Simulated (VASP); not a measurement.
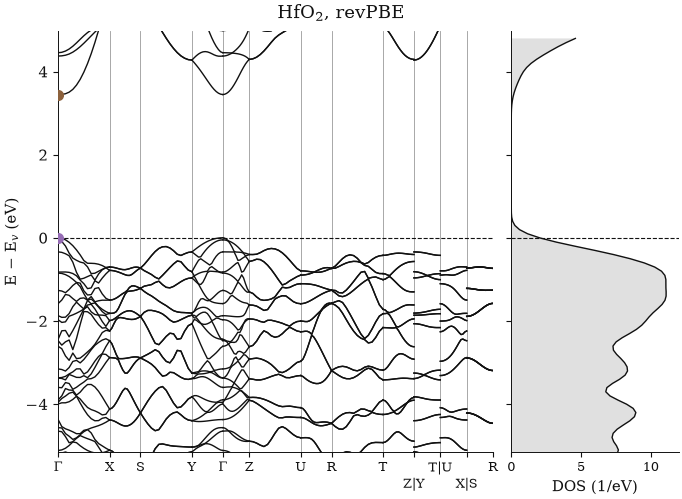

Band structure and density of states of HfO$_{2}$, space group Pnma, 12 atoms in the cell (a = 5.56 Å, b = 3.33 Å, c = 6.50 Å, α = 90.00°, β = 90.00°, γ = 90.00°). Method: revPBE, VASP PAW PBE potentials, release 64 (Hf_pv, O), no spin polarisation, no spin-orbit coupling, 5×8×4 k mesh, 520 eV cutoff (VASP 6.6.1). Energies are counted from the top of the valence band. The DOS curve is built from the levels of the k mesh with Gaussians 0.55 eV wide, which also blur the band edges; ripples of that width can come from the mesh.

The bands leave a gap. The gap along this path is 3.45 eV and direct: both edges lie at Γ. The top valence level at Γ is a single band, not degenerate (spin aside). The next level lies only 0.05 eV lower. The direct gaps are 4.69 eV at Z, 4.62 eV at Y and 3.45 eV at Γ.

The PAW data sets were made with another functional. Spin-orbit coupling is left out, which matters for Hf. LDA, GGA and most meta-GGA functionals understate gaps. The usual form of HfO2 is monoclinic. In reduced coordinates of the cell that was run, X is (0, −0.5, 0), S is (−0.5, −0.5, 0), Y is (−0.5, 0, 0), Z is (0, 0, −0.5), U is (0, −0.5, −0.5), R is (−0.5, −0.5, −0.5) and T is (−0.5, 0, −0.5).

Run time: the revPBE band structure behind this (12 atoms in its input) took 11 min on one MPI rank of Intel Xeon 6975P-C (Granite Rapids). The command was `mpirun -np 1 vasp_std > vasp.out`. The host was shared with other jobs.
